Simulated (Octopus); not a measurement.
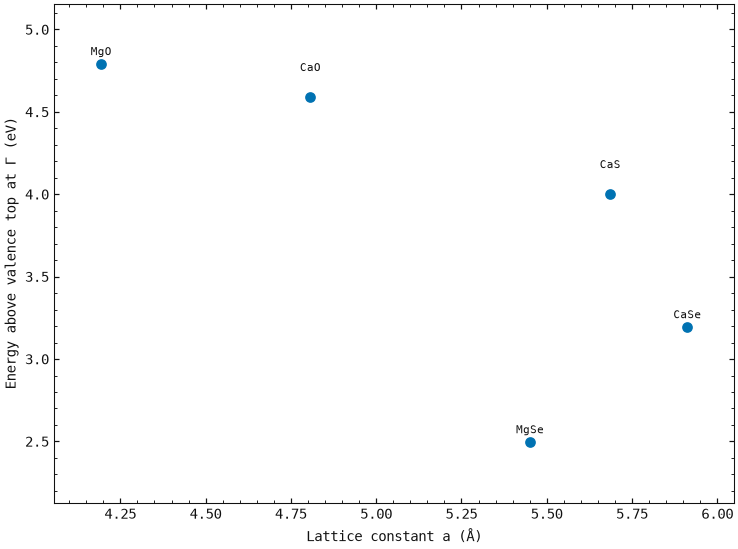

Lowest conduction level at Γ, counted from the valence-band top at Γ, for five rocksalt crystals against the lattice constant, each in its database cell. All by Octopus with PBEsol, without spin-orbit coupling, no moments; potentials: pseudodojo_pbesol (PseudoDojo 0.4, PBEsol).

**Does the value at Γ follow the lattice constant?**

Loosely: it tends to fall by about 1.0 eV per Å (correlation −0.73). More than one element changes from compound to compound, so size isn't the only cause. The lowest value is 2.49 eV (MgSe) and the highest 4.79 eV (MgO).

| compound | a (Å) | k mesh | Γ (eV) | smallest gap found (eV) |
| --- | --- | --- | --- | --- |
| MgO | 4.194 | 11×11×11 | 4.79 | 4.79 |
| CaO | 4.807 | 10×10×10 | 4.59 | 3.56 |
| MgSe | 5.451 | 8×8×8 | 2.49 | 1.77 |
| CaS | 5.686 | 8×8×8 | 4.00 | 2.23 |
| CaSe | 5.912 | 8×8×8 | 3.19 | 1.94 |

LDA, GGA and most meta-GGA functionals understate gaps. MgO and CaO: the cell is a database's computed one. MgSe and CaSe: spin-orbit coupling is left out, which matters for Se. The cells are as the databases list them, so they lie at different pressures for this functional. In CaO, MgSe, CaS and CaSe the smallest gap lies off the points plotted.

Run times: 5 timed runs behind this (PBEsol single point; inputs of 2 atoms) needed 3.2 to 7.2 min of wall time each (median 4.2 min), on one thread of various AMD EPYC, Arm Neoverse and Intel Xeon processors. Launch command: `OMP_NUM_THREADS=1 octopus > out.log`. The hosts were shared with other jobs.
